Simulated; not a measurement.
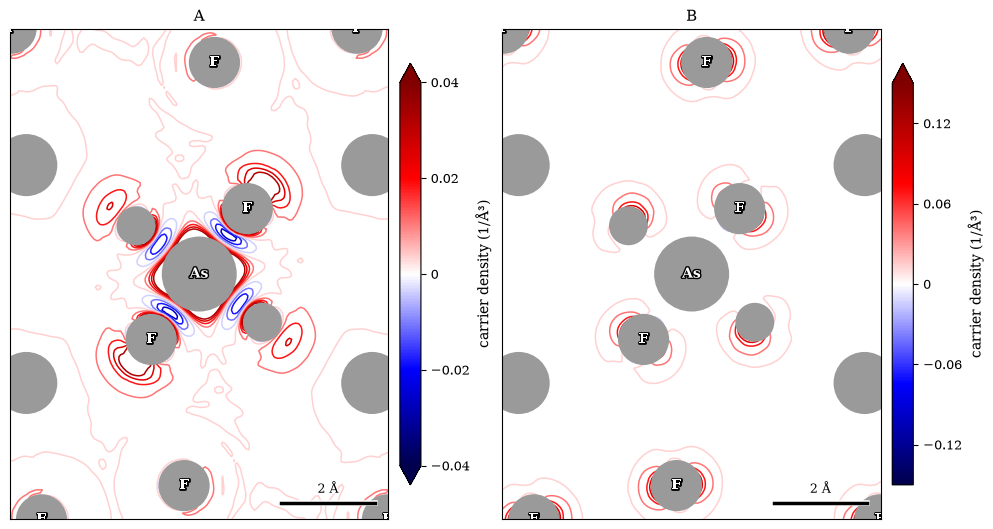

RbAsF6, doped once with holes and once with electrons (0.25 e in the calculation's cell of 8 atoms, uniform background, atoms fixed). Each panel shows the carrier's density (positive where it sits) on the (101̄) plane of the conventional cell; grey discs cover the cores. Cores are masked to 1.0 Å (Rb), 0.8 Å (As) and 0.6 Å (F).

Space group R-3. The cell comes from a database of computed structures, not from a measurement.

These are results of DFT r2SCAN, scalar-relativistic, plane waves, PAW, not measurements.

Tell the hole from the electron.

Answer. A is the electron: outside the cores it is densest at the edge of the masked core of As; it divides as F about 80 %, As about 10 % and Rb about 10 %. B is the hole: outside the cores it is densest at the edge of the masked core of F; it divides as F about 95 %, Rb little and As little. Shares are sums over atomic cells sized by the Bader volumes, which fill 20 % (Rb), under 10 % (As) and 75 % (F) of the cell, so only an excess over these marks a preference; they are shares of the net change, screening included, and the band-edge orbitals themselves can be more concentrated.

Cost: 3 timed runs behind this (inputs of 8 atoms) took 64 to 68 s of wall time each, on 2 threads of Arm Neoverse N1. Launch command: `dft run input.yaml --threads 2 --pin off --max-ram 4096MiB --backend cpu --events-out ev --progress --plain --runs-dir out`. The hosts were shared, so the times are rough. The program was a development build.
